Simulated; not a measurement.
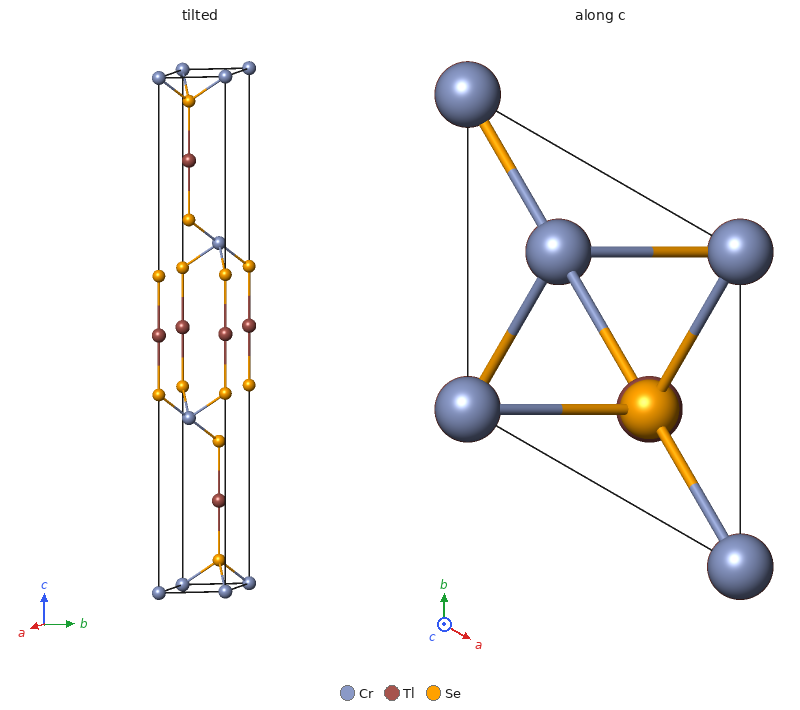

Drawn in the ball-and-stick manner and seen slightly off an axis and along the c axis. Thin lines show the conventional unit cell, with boundary atoms drawn in all their periodic places.

It has the composition TlCrSe2. The lattice is rhombohedral (trigonal R) and the space group R-3m (No. 166). Among the common structure types it is delafossite (3R) type. Counting shared atoms by their share gives 3 Tl, 3 Cr, 6 Se, or 12 atoms. About every Cr there are six Se in an octahedral arrangement. Tl is surrounded by two Se in a linear arrangement. The Se atoms are each bonded to three Cr and one Tl. The bonds build a three-dimensional framework.

The cell started as a structure listed in the Materials Project. Earlier steps of the study may have refined or changed the cell and positions. It was run through an electronic-structure code as a DFT input.

At this level of theory the cell isn't at rest (stretched, at -10 GPa and force components up to 1.1 eV/Å), so its distances can differ from those at equilibrium, the more so the softer the solid.

Timing: the PBEsol single point behind this (4 atoms in its input) took 46 s (wall time) on one thread of Arm Neoverse V2, with a peak memory of 0.75 GiB. Launch command: `dft run input.yaml --threads 1 --pin off --max-ram 2560MiB --backend cpu --events-out ev --progress --plain --runs-dir out`. The host was shared with other jobs. The program was a development build.
